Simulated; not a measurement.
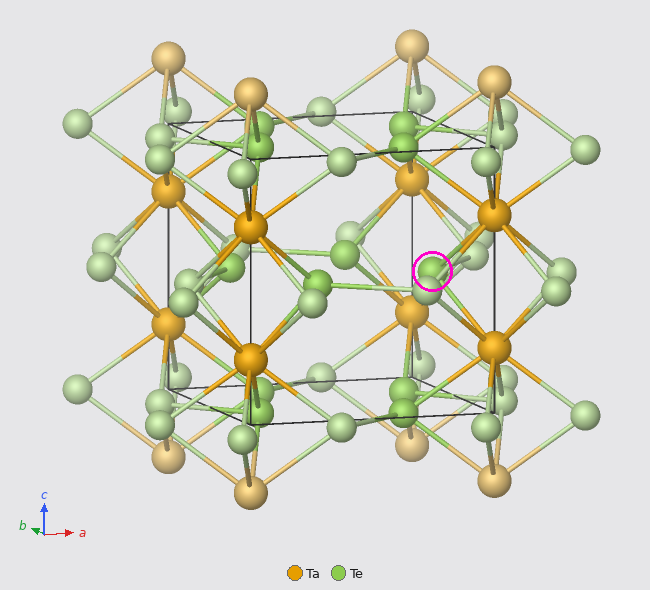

A ball-and-stick rendering, viewed slightly off an axis. One unit cell is framed, with atoms on its boundary repeated. Bonded atoms from the next cells complete the picture, in fainter colours.

Lattice: a = 6.50 Å, b = 6.50 Å, c = 6.79 Å, α = 90.00°, β = 90.00°, γ = 90.00°.

Bonding distances used: Ta–Te up to 3.61 Å, Te–Te up to 3.20 Å (cut-off distances).

Which compound is drawn?

Answer. TaTe$_{4}$. The cell holds 2 Ta, 8 Te, counting shared atoms by their share.

What is the environment of the ringed atom?

Answer. It is a tellurium atom, bonded to two Ta and one Te in a trigonal pyramidal arrangement (about 2.9 Å to Ta, 3.0 Å to Te).

To which atoms is each Ta bonded?

Answer. Eight Te at about 2.9 Å. Some metal-metal contacts may not be counted.

What kind of network do the bonds form?

Answer. The bonds build a three-dimensional framework.

Provenance: a structure as deposited in the Crystallography Open Database. The geometry comes from a coarse first relaxation with the program, DFT PBEsol, scalar-relativistic, plane waves, PAW.

The PBEsol cell relaxation behind this (10 atoms in its input) took 96 s of wall time on 2 threads of Arm Neoverse V2, with a peak memory of 0.79 GiB. The command was `dft run input.yaml --threads 2 --pin off --max-ram 7168MiB --backend cpu --events-out ev --progress --plain --runs-dir out`. The host was shared, so the time is rough. The program was a development build.
